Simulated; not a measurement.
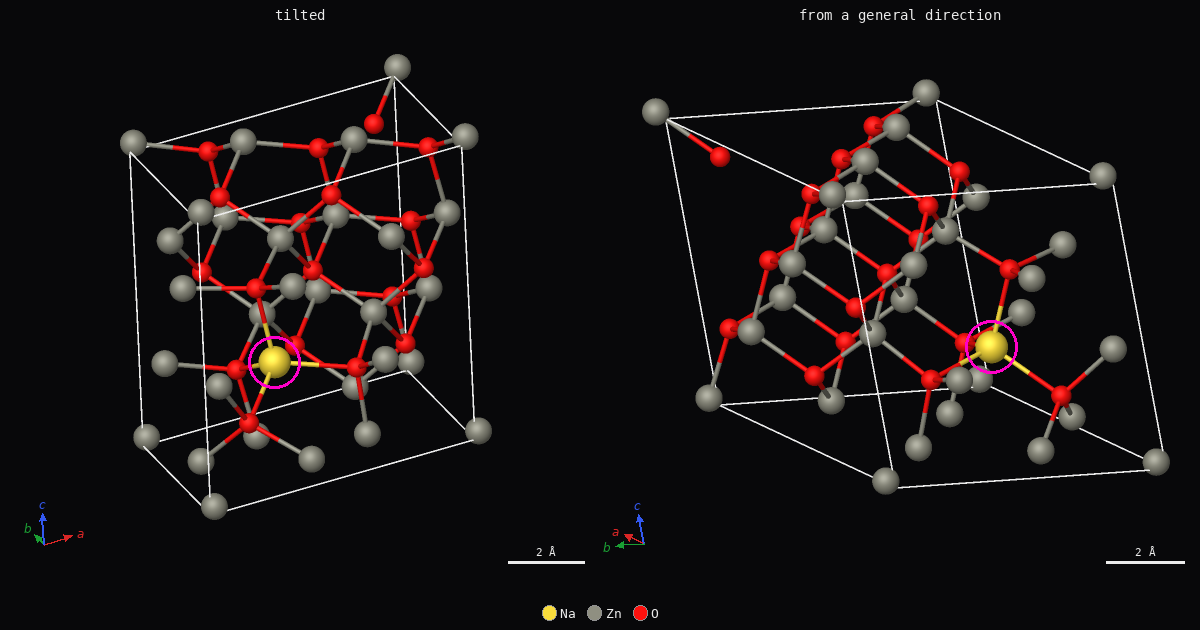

Structure drawing (ball-and-stick), viewed slightly off an axis and from a general direction. The parallelepiped is the supercell. The host is ZnO, in a cell of 36 sites, and the cell carries a charge of -1. A ring marks the defect's site.

Which defect is modelled here, and what are its neighbours?

Answer. Sodium on a zinc site (a substitutional impurity). It is bonded to four O in a tetrahedral arrangement at about 2.2 Å.

The atoms were relaxed in the host's cell with DFT PBE, scalar-relativistic, plane waves, PAW.

Cost: the PBE relaxation behind this (36 atoms in its input) took 22 s on 8 threads of Arm Neoverse V1, with a peak memory of 1.2 GiB. The machine was shared with other jobs. The program was a development build.
